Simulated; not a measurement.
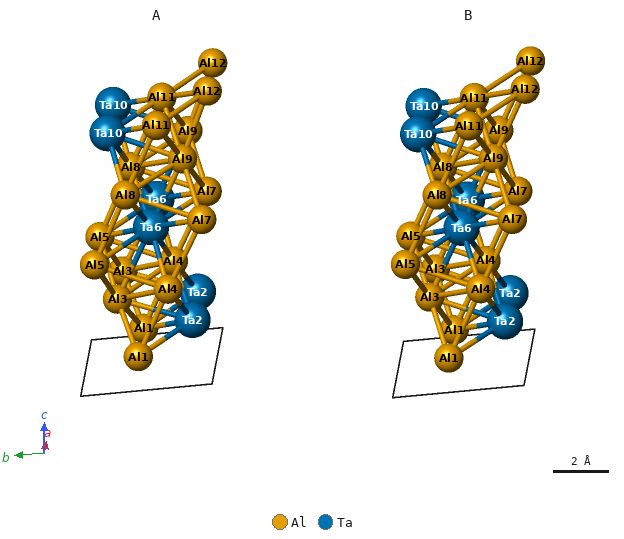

Two geometries of a slab of composition TaAl3 (cut from the I4/mmm phase), drawn at one scale. One is the start of a relaxation, the other its converged end. Style: ball-and-stick. Shown: the 2 × 1 repeat of the cell, outlined in the plane, without the vacuum, from a free direction.

These are results of DFT PBE, scalar-relativistic, plane waves, PAW, not measurements. (plane-wave cutoff 420 eV; k-point mesh 10 × 8 × 1; occupations gaussian; smearing width 0.1 eV; no spin polarisation; dipole correction; atoms relaxed in a fixed cell; force threshold 0.02 eV/Å; at most 60 steps)

Which geometry has the lower energy?

Answer. Structure A is the relaxed one. The slab is the (1 0 1) face of TaAl3. The largest move relative to the layer's centre is that of Al12, 0.23 Å at 71° to the normal (−c side). By element the largest moves are Al 0.23 Å, Ta 0.07 Å. The cell doesn't change. Near-neighbour distances that change, for instance: Al11–Al12 2.882 → 3.046 Å, Al11–Al12 (another image) 2.882 → 2.727 Å, Al3–Ta6 2.882 → 3.005 Å, Al1–Al4 2.882 → 2.786 Å. Among the angles between lasting bonds that change: Ta10–Al12–Al11 118.3° → 124.8°, Al11–Al12–Al11 84.0° → 90.1°, Al9–Al12–Al11 56.5° → 60.8°. Over 5 geometry steps the energy falls by 94.9 meV per cell of the calculation. The largest force component goes from 0.44 to 0.015 eV/Å. Cost: 3.5 min on 2 threads of Intel(R) Xeon(R) Platinum 8375C CPU @ 2.90GHz (Ice Lake) (shared host), peak memory 1.1 GiB.
